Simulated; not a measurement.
Read the following structure.

```xyz
13
Lattice="3.7100 0.0000 0.0000 0.0000 7.4104 0.0000 0.0000 0.0000 10.0229" Properties=species:S:1:pos:R:3 pbc="T T T"
Zr    1.8550    1.9365    7.6031
Zr    1.8550    5.4739    7.6031
Zr    0.0000    0.0000    1.8596
Zr    0.0000    3.7052    1.8434
Si    0.0000    5.4302    9.7956
Si    0.0000    1.9802    9.7956
Si    1.8550    0.0000    9.9154
Si    1.8550    3.7052    9.7333
Te    1.8550    5.5502    3.2142
Te    1.8550    1.8602    3.2142
Te    0.0000    0.0000    5.9096
Te    0.0000    3.7052    6.1769
Zn    0.0000    0.0000    8.4106
```

Q: Describe what this structure looks like.

A: The material is Zr₄ZnSi₄Te₄. The structure has Pmm2 (No. 25) symmetry and a primitive orthorhombic lattice. Content of the cell: 4 Zr, 1 Zn, 4 Si, 4 Te (Z = 1).

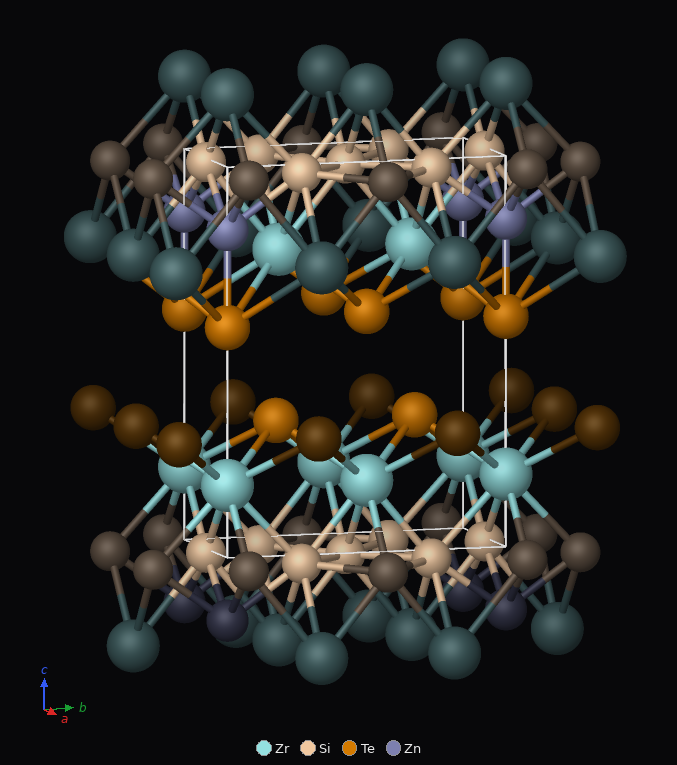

The image is a ball-and-stick drawing of a crystal, viewed slightly off an axis. The lines enclose the conventional unit cell; boundary atoms appear with their images. Every bond is drawn to its end, so some atoms lie outside the box, in fainter colours.

The structure comes from a structure based on an entry of the Crystallography Open Database. Atoms and cell were optimised with DFT PBE+D3(BJ), scalar-relativistic, plane waves, PAW.

The PBE+D3(BJ) cell relaxation behind this (13 atoms in its input) took 3.2 min of wall time on 2 threads of Intel Xeon Platinum 8488C (Sapphire Rapids), with a peak memory of 1.2 GiB. Command: `dft run input.yaml --threads 2 --pin off --max-ram 5120MiB --backend cpu --events-out ev --progress --plain --runs-dir out`. The host was shared with other jobs. The program was a development build.
